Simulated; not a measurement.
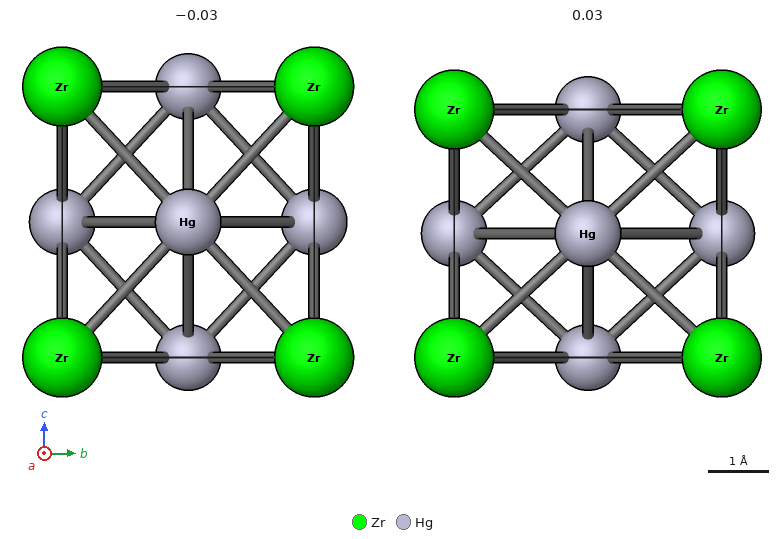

A crystal of ZrHg3 (set up in Pm-3m), under biaxial strain in the a–b plane (c relaxed, atoms fixed by symmetry), with energies (extrapolated to zero smearing) counted from the relaxed crystal, which is the row at zero. The picture shows the first and the last member. Style: ball-and-stick. Shown: the cell of the calculation, along the a axis.

Computed with an electronic-structure code: DFT PBEsol, scalar-relativistic, plane waves, PAW. (plane-wave cutoff 420 eV; k-point mesh 12 × 12 × 12; occupations gaussian; smearing width 0.1 eV; no spin polarisation; force threshold 0.008 eV/Å)

```csv
strain,energy (meV/atom),a (Å),c (Å)
−0.03,10.11,4.231,4.551
−0.02,3.38,4.274,4.493
−0.01,0.33,4.318,4.433
0.0,0.00,4.362,4.362
0.01,?,?,?
0.02,1.55,4.449,4.224
0.03,4.89,4.492,4.165
```

Question: Fill in the missing row.

Answer: A parabola through three neighbouring rows (0.0, 0.02, 0.03) gives, with Lagrange weights, (0.3333)(0.00) + (1.0000)(1.55) + (−0.3333)(4.89) = −0.08 meV/atom. The calculation gives 0.02 meV/atom (a = 4.405 Å, c = 4.285 Å). The estimate is 0.10 meV/atom too low. From the first member to the last: Hg–Zr 2.992 → 3.177 Å, Hg–Hg 2.992 → 3.177 Å, Hg–Hg 3.107 → 3.063 Å.

The whole series:

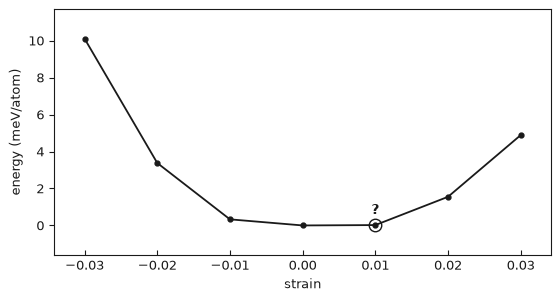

Whether another phase lies lower wasn't checked.

Wall times with 4 atoms in the input, where recorded: PBEsol single point, 15 s; PBEsol cell relaxation (6 runs), 2.4 to 3.4 min each. They ran on one thread of Arm Neoverse V1. Launch command: `dft run input.yaml --threads 1 --pin off --max-ram 2560MiB --backend cpu --events-out ev --progress --plain --runs-dir out`. Each time covers all that its run computed. The hosts were shared, and the program was a development build.
